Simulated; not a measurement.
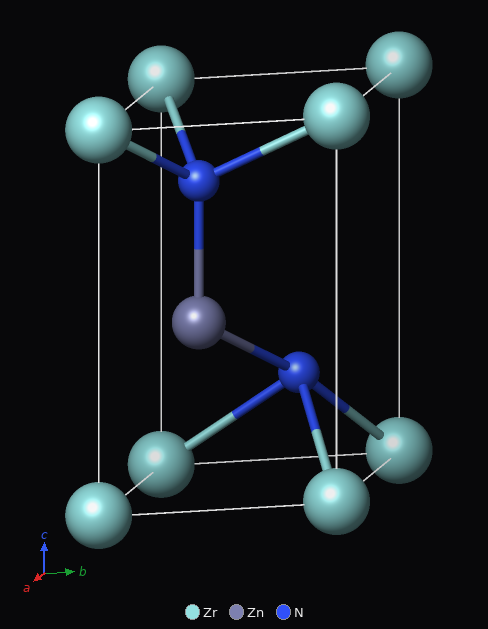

View slightly off an axis, drawn as a ball-and-stick model. One conventional unit cell is framed, with atoms on its boundary repeated.

Q: What is the formula unit?

A: ZrZnN2. The cell holds 1 Zr, 1 Zn, 2 N, counting shared atoms by their share.

Q: Which of the Bravais lattices applies?

A: Primitive hexagonal lattice; the crystal system is trigonal.

Q: What is the Hermann-Mauguin symbol of the space group?

A: P3m1 (No. 156), with Zr on 1a, Zn on 1c, N on 1b and N on 1c.

Q: What is the topology of the bonding, in broad terms?

A: The bonds build a three-dimensional framework.

The initial geometry was a structure listed in the Materials Project. Cell shown after relaxation with DFT, LDA, plane waves, PAW.

Time and hardware: the LDA relaxation behind this (4 atoms in its input) took 52 s of wall time on 2 threads of Arm Neoverse N1, with a peak memory of 0.42 GiB. The host was shared, and the program was a development build.
